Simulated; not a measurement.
# PtTe2: single-point calculation

- system: PtTe2 (P-3m1, 3 atoms in the cell)
- method: DFT, PBE, plane waves, PAW, spin-orbit coupling

The structure derives from an entry of the Crystallography Open Database. Some settings of this run were made unusual or wrong on purpose.

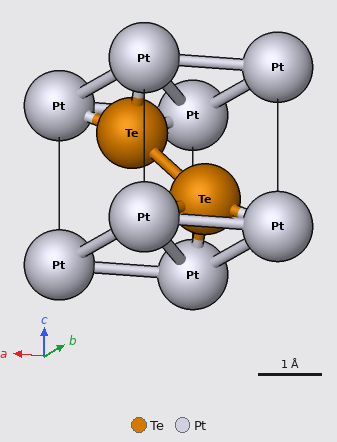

The structure (ball-and-stick view of the cell of the calculation, seen at an oblique angle). An atom can appear more than once, as a periodic image.

### Input file
```yaml
crystal:
  lattice:
    - [2.1624286, 0.0, 0.0]
    - [-1.0812143, 1.8727181, 0.0]
    - [0.0, 0.0, 2.87018857]
  atoms:
    - { symbol: Te, position: [0.3333333333333, 0.6666666666667, 0.2519507711] }
    - { symbol: Te, position: [0.6666666666667, 0.3333333333333, 0.7480492289] }
    - { symbol: Pt, position: [0.0, 0.0, 0.0] }
basis:
  ecutwfc: 420
  ecutrho_ratio: 4
kpoints:
  mp_grid: { grid: [10, 10, 6] }
hamiltonian:
  xc: pbe
scf:
  occupations: { method: gaussian, width: 0.05 }
  max_iter: 60
output:
  forces: true
  stress: true
magnetization:
  noncollinear: true
  spin_orbit: true
```

Hardware: 4 threads of Arm Neoverse V2, 24 GiB of memory available, shared host.

Command:
```bash
dft run input.yaml --threads 4 --pin off --max-ram 7168MiB --backend cpu --events-out ev --progress --plain --runs-dir out
```

### The program's output
```
Engine: dft, aarch64-unknown-linux-gnu
Pseudopotentials: kind: paw_fr
Pseudopotential: Te, paw_fr, valence charge 16, recommended cutoff 420 eV (normal), Te.paw#standard-fr
Pseudopotential: Pt, paw_fr, valence charge 18, recommended cutoff 420 eV (normal), Pt.paw#standard-fr
Functional definition: PBE
  parameter kappa = 0.804
  parameter beta = 0.06672455060314922
  exchange = pbe_x(kappa = kappa, mu = beta*pi^2/3)
  correlation = pbe_c(beta = beta)
non-collinear run that drives no moment, with spin-orbit: no starting moment large enough to seed its density (crystal.atoms[].spin), no starting occupations that ask for one, no magnetisation constraint and no magnetic field, so the semilocal B_xc is pinned to zero
Crystal: 3 atoms, lattice volume = 11.623 Å³
Basis set: ecut = 420 eV, 225 PW (Γ), exchange–correlation on 30×30×40 points (8 copies of the dense FFT grid, shifted against one another)
Bands: 60, of which v1, the nominal top of the filled ones, is band 50 counted from 1 (49 counted from 0)
Symmetry: 12 space group operations + 12 with time reversal
Magnetic group: BNS 164.86 (UNI 1316), of the structure as read, at distance tolerance 2.3e-5 Å
k-points: 72 of 600
Projection manifold: j_resolved (fully-relativistic pseudo-atomic orbitals)
Non-local potential: Te, projectors of the file, l = 0: 2, l = 1: 4, l = 2: 4, l = 3: 4
Non-local potential: Pt, projectors of the file, l = 0: 3, l = 1: 4, l = 2: 4, l = 3: 2
PAW form: soft (Blöchl's): semilocal exchange-correlation on the pseudo side does not see the compensation charge
PAW one-centre angular grid: Te, 590 points (default); XC on 64 Gauss nodes
PAW one-centre angular grid: Pt, 590 points (default); XC on 64 Gauss nodes
Initial density: superposition of atomic densities (chi_scale 0.1, normalization cell, long waves kept (reshape's long-wave potential 0.00 eV rms))
Initial wavefunctions: pseudopotential atomic-orbital guess
Functional: x = pbe(κ = 0.804, μ = 0.2195149727645171), c = pbe(β = 0.06672455060314922)
SCF iter   1: F=—  HF=-26071.720307 eV  |F-HF|=—  |Δ(HF+E_count)|=         —  Δρ=3.21e-1  dr2=3.53e0  dr2_m=0.00e0 (ungated)  ethr=3.10e-3  |M|=0.00e0 ∫|m|=0.00e0 μB  |m|>n=0.0e0 m-floor=0.0e0 τ_xc=0.0e0  β_m=0.30  ⟨swp⟩=33.9  Hψ=28428  notcnv=0  defer=92
preconditioner: auto → none  [metal: Δε(μ)=0.019 eV  Ē_g=41.158 eV  σ=0.050 eV  W_gap=0.21  n_scr=8 (ndim 8)  ℏωp=70.6 eV  f_vac=0.000  D(μ)=0.80/eV (n_scr^D=8)  sad-step TF]
SCF iter   2: F=—  HF=-26076.152227 eV  |F-HF|=—  |Δ(HF+E_count)|=    4.43e0  Δρ=2.35e-1  dr2=1.91e0  dr2_m=0.00e0 (ungated)  ethr=3.10e-3  |M|=0.00e0 ∫|m|=0.00e0 μB  |m|>n=0.0e0 m-floor=0.0e0 τ_xc=0.0e0  β_m=0.60  ⟨swp⟩=6.9  Hψ=5676  notcnv=0  defer=368
SCF iter   3: F=—  HF=-26079.702142 eV  |F-HF|=—  |Δ(HF+E_count)|=    3.55e0  Δρ=3.28e-2  dr2=9.88e-2  dr2_m=0.00e0 (ungated)  ethr=3.10e-3  |M|=0.00e0 ∫|m|=0.00e0 μB  |m|>n=0.0e0 m-floor=0.0e0 τ_xc=0.0e0  β_m=0.63  ⟨swp⟩=8.0  Hψ=5865  notcnv=0  defer=374
SCF iter   4: F=—  HF=-26079.731978 eV  |F-HF|=—  |Δ(HF+E_count)|=   2.98e-2  Δρ=2.16e-2  dr2=7.17e-2  dr2_m=0.00e0 (ungated)  ethr=1.98e-4  |M|=0.00e0 ∫|m|=0.00e0 μB  |m|>n=0.0e0 m-floor=0.0e0 τ_xc=0.0e0  β_m=0.55  ⟨swp⟩=10.8  Hψ=6646  notcnv=0  defer=386
SCF iter   5: F=—  HF=-26079.717020 eV  |F-HF|=—  |Δ(HF+E_count)|=   1.50e-2  Δρ=2.92e-3  dr2=3.95e-4  dr2_m=0.00e0 (ungated)  ethr=1.43e-4  |M|=0.00e0 ∫|m|=0.00e0 μB  |m|>n=0.0e0 m-floor=0.0e0 τ_xc=0.0e0  β_m=0.64  ⟨swp⟩=6.1  Hψ=4818  notcnv=0  defer=348
SCF iter   6: F=—  HF=-26079.717685 eV  |F-HF|=—  |Δ(HF+E_count)|=   6.65e-4  Δρ=4.95e-4  dr2=1.12e-5  dr2_m=0.00e0 (ungated)  ethr=7.90e-7  |M|=0.00e0 ∫|m|=0.00e0 μB  |m|>n=0.0e0 m-floor=0.0e0 τ_xc=0.0e0  β_m=0.68  ⟨swp⟩=7.8  Hψ=6366  notcnv=6  defer=336
SCF iter   7: F=—  HF=-26079.717692 eV  |F-HF|=—  |Δ(HF+E_count)|=   7.02e-6  Δρ=6.75e-5  dr2=2.74e-7  dr2_m=0.00e0 (ungated)  ethr=2.25e-8  |M|=0.00e0 ∫|m|=0.00e0 μB  |m|>n=0.0e0 m-floor=0.0e0 τ_xc=0.0e0  β_m=0.71  ⟨swp⟩=7.1  Hψ=5644  notcnv=2  defer=336
SCF iter   8: F=-26079.717693 eV  HF=-26079.717693 eV  |F-HF|=1.27e-8  |Δ(HF+E_count)|=   3.24e-7  Δρ=1.38e-5  dr2=1.71e-8  dr2_m=0.00e0 (ungated)  ethr=2.00e-10  |M|=0.00e0 ∫|m|=0.00e0 μB  |m|>n=0.0e0 m-floor=0.0e0 τ_xc=0.0e0  ⟨swp⟩=57.7  Hψ=26767  notcnv=0
SCF 1 converged in 8 iterations: F = -26079.717693 eV  dr2 = 1.71e-8
  greatest PAW one-centre occupation: 1.668 electrons in one spin orbital (limit 2), on the Pt atom at site 2 (counted from 0), in its partial waves of l = 1
SCF converged after 8 iterations
Magnetization: |M| = 0.0000 μB,  M = (+0.0000, +0.0000, +0.0000) μB
Absolute magnetization: 0.0000 μB (∫|m|)
  site 0: m = (+0.0000, +0.0000, +0.0000) μB, |m| = 0.0000 μB  (R = 0.60 Å)
  site 1: m = (+0.0000, +0.0000, +0.0000) μB, |m| = 0.0000 μB  (R = 0.60 Å)
  site 2: m = (+0.0000, +0.0000, +0.0000) μB, |m| = 0.0000 μB  (R = 0.60 Å)
Free energy (F): -26079.717693 eV
Harris-Foulkes:  -26079.717693 eV  (|F-HF|=1.27e-8)
Internal energy: -26079.715862 eV  (E = F + TS)
E sigma→0 (E₀):  -26079.716777 eV
Entropy (-TS):   -0.001831 eV (-0.610 meV/atom)
Fermi energy:    100.952000 eV
--- Per-component energies (eV) ---
  E_band       = 2837.954229
  E_kinetic    = 1559.418508
  E_local      = 1794.253609  (includes V_loc(G=0)·N_el)
  E_nonlocal   = -266.942074
  E_hartree    = 828.774909
  E_xc         = -611.991547
  E_vxc        = -640.206463  (∫ρ·V_xc dr)
  E_paw        = -18991.057285  (= ΣΔE_a)
  E_vpaw       = -1266.115319  (= ΣTr[D̂ρ^β])
  E_aug_tail   = -0.000413  (compensation charges beyond the density's cutoff)
  E_ewald      = -10392.171569
  E_smearing   = -0.001831  (= −TS)
  E_closure    = -0.000000  (closes the sum)
  Σ components = -26079.717693   (vs F -26079.717693, Δ=0.00e0)
--- Forces (eV/Å), atoms counted from 1 ---
  atom   1  Te     0.00000000     0.00000000   289.68807424
  atom   2  Te    -0.00000000    -0.00000000  -289.68807424
  atom   3  Pt     0.00000000     0.00000000     0.00000000
  max |Σ_I F_I| component: 2.96e-16 eV/Å
--- Stress (GPa, compression-positive) ---
    12259.836267      -0.000000       0.000000
       -0.000000   12259.836267       0.000000
        0.000000       0.000000    9917.095413
  P = ⅓ Tr σ = 11478.9226 GPa (114789.226 kbar)
```

### What the run reported

```json
{"quantity": "outcome", "value": "converged"}
{"quantity": "space group (tolerance 0.01 Å)", "value": "P-3m1 (164)"}
{"quantity": "electrons treated", "value": "50"}
{"quantity": "free energy", "value": "−26079.7177 eV"}
{"quantity": "Fermi energy", "value": "100.952 eV"}
{"quantity": "net moment of the cell", "value": "0.00 μB"}
{"quantity": "integrated absolute moment", "value": "0.00 μB"}
{"quantity": "pressure", "value": "11478.92 GPa"}
{"quantity": "largest force (length of the vector)", "value": "289.688 eV/Å"}
{"quantity": "wall time", "value": "6.1 s (CPU time 23 s)"}
{"quantity": "peak memory", "value": "0.51 GiB"}
```

### What went wrong

A setting was made wrong on purpose: a lattice far too small (`crystal.lattice`). The atoms are squeezed together and the pressure is enormous. The run converged all the same; its numbers are those of the faulty input and shouldn't be used.
